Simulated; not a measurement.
**Ni$_{10}$O (slab): density, localisation and related maps**

Input file:

```
crystal:
  lattice:
    - [3.4781861089, 0.0, 0.0]
    - [0.0, 3.4781861089, 0.0]
    - [0.0, 0.0, 25.9563722178]
  atoms:
    - { symbol: Ni, position: [0.0, 0.5, 0.3274725732], spin: 0.84 }
    - { symbol: Ni, position: [0.5, 0.0, 0.3274725732], spin: 0.84 }
    - { symbol: Ni, position: [0.5, 0.5, 0.394473194], spin: 0.74 }
    - { symbol: Ni, position: [0.0, 0.0, 0.394473194], spin: 0.74 }
    - { symbol: Ni, position: [0.0, 0.5, 0.4621740688], spin: 0.74 }
    - { symbol: Ni, position: [0.5, 0.0, 0.4621740688], spin: 0.74 }
    - { symbol: Ni, position: [0.5, 0.5, 0.5299925552], spin: 0.74 }
    - { symbol: Ni, position: [0.0, 0.0, 0.5299925552], spin: 0.74 }
    - { symbol: Ni, position: [0.0, 0.5, 0.5958274598], spin: 0.83 }
    - { symbol: Ni, position: [0.5, 0.0, 0.5958274598], spin: 0.83 }
    - { symbol: O, position: [0.75, 0.25, 0.6520756901], spin: 2.0 }
basis:
  ecutwfc: 420
kpoints:
  mp_grid: { grid: [8, 8, 1] }
hamiltonian:
  xc: pbe
  dispersion: d3bj
scf:
  occupations: { method: gaussian, width: 0.1 }
output:
  forces: true
  eigenvalues: true
  populations: true
  write_density: true
  write_potential: true
  elf: true
  volumetric_format: npy
magnetization:
  spin_polarized: true
relax:
  adjacent_minimum: "off"
  f_tol: 0.03
  max_steps: 70
  constraints: [{ sites: [0, 1, 2, 3] }]
efield:
  axis: 3
  dipole_correction: true
```

Launched as:

```sh
dft run input.yaml --threads 4 --pin off --max-ram 10240MiB --backend cpu --events-out ev --progress --plain --runs-dir out
```

The fields are those of the relaxed geometry.

Spin-polarised.

The calculation used DFT PBE+D3(BJ), scalar-relativistic, plane waves, PAW.

In a PAW calculation such maps are meaningful between the atoms, not at the nuclei.

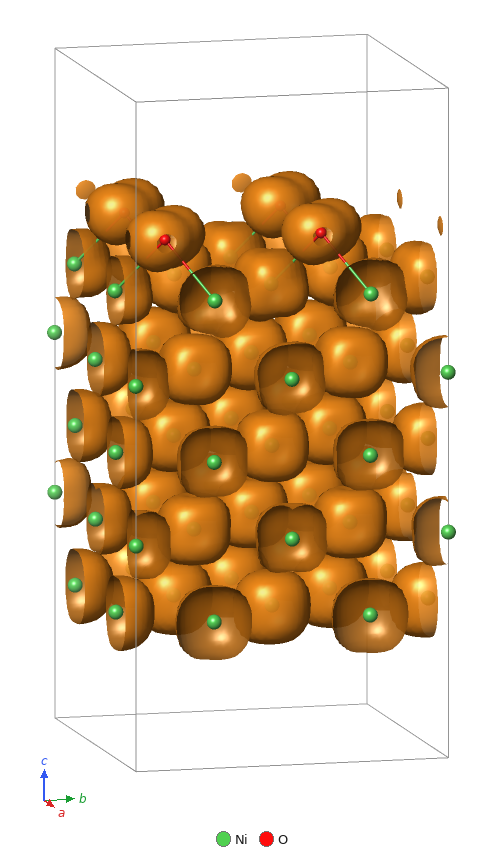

Figure 1. Isosurface of the spin density (up minus down) at +0.03 e/Å³ (orange), seen slightly off an axis. Sticks mark near contacts.

Q: Where is the spin, and how is it ordered?

A: The largest spin moments sit on Ni: +0.7 μB (×10); O: +0.3 μB in one cell of 11 atoms: parallel main moments (a ferromagnetic arrangement) in this solution. The cell of the calculation (11 atoms) carries 6.8 μB of net spin moment.

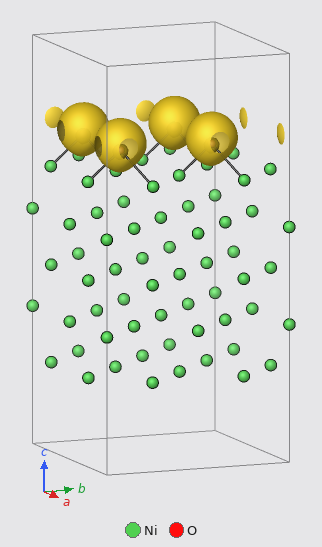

Figure 2. Isosurface of the ELF at 0.6 (yellow), seen at an oblique angle. Only the valence region is drawn (cores and ρ < 0.01 e/Å³ removed). Sticks mark near contacts.

Q: Where are the electrons localised?

A: At this value the surface marks out one region wrapped around O (its valence shell), counted in one cell of 11 atoms. Counts are for one cell; the picture repeats the cell along the surface. Along the contacts the grid gives the following. Ni–O (1.75 Å): the ELF peaks at about 0.80 in the valence shell of O, 0.6 Å from its nucleus, and is about 0.30 at the midpoint: no shared electron pair shows on this line.

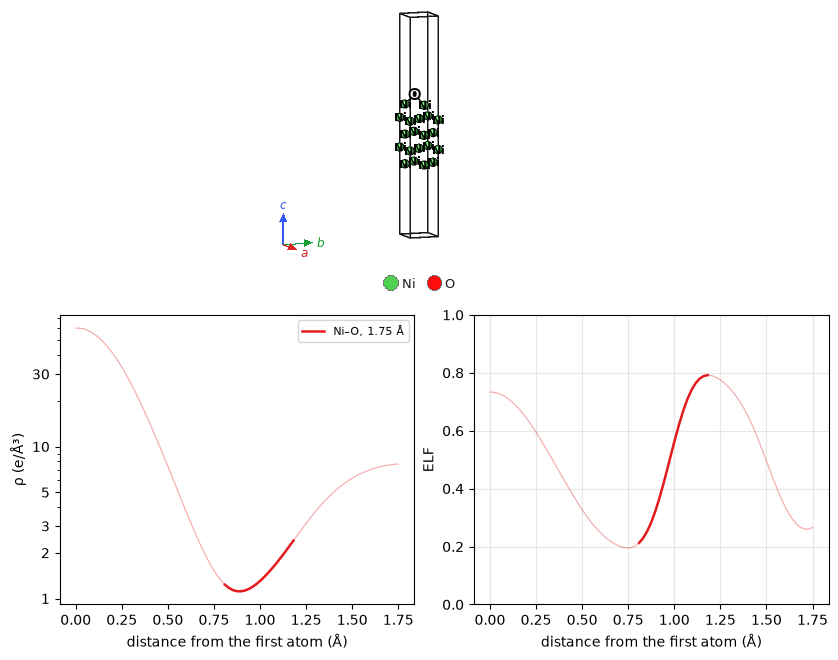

Figure 3. Valence electron density and electron localisation function along straight lines between neighbouring atoms. Thin, pale parts lie inside the atomic spheres. The structure is drawn too.

Q: What can be read from the curves?

A: Ni–O (1.75 Å): the density is about 1.1 e/Å³ at the midpoint; the ELF peaks at about 0.80 in the valence shell of O, 0.6 Å from its nucleus, and is about 0.30 at the midpoint (no shared electron pair shows on this line).

Q: Metal or insulator at this level of theory?

A: It is metallic or semimetallic at this level of theory: no gap opens.

The PBE+D3(BJ) relaxation behind this (11 atoms in its input) took 4.4 min of wall time on 4 threads of Intel Xeon Platinum 8488C (Sapphire Rapids), with a peak memory of 1.8 GiB. The host was shared, so the time is rough. The program was a development build.
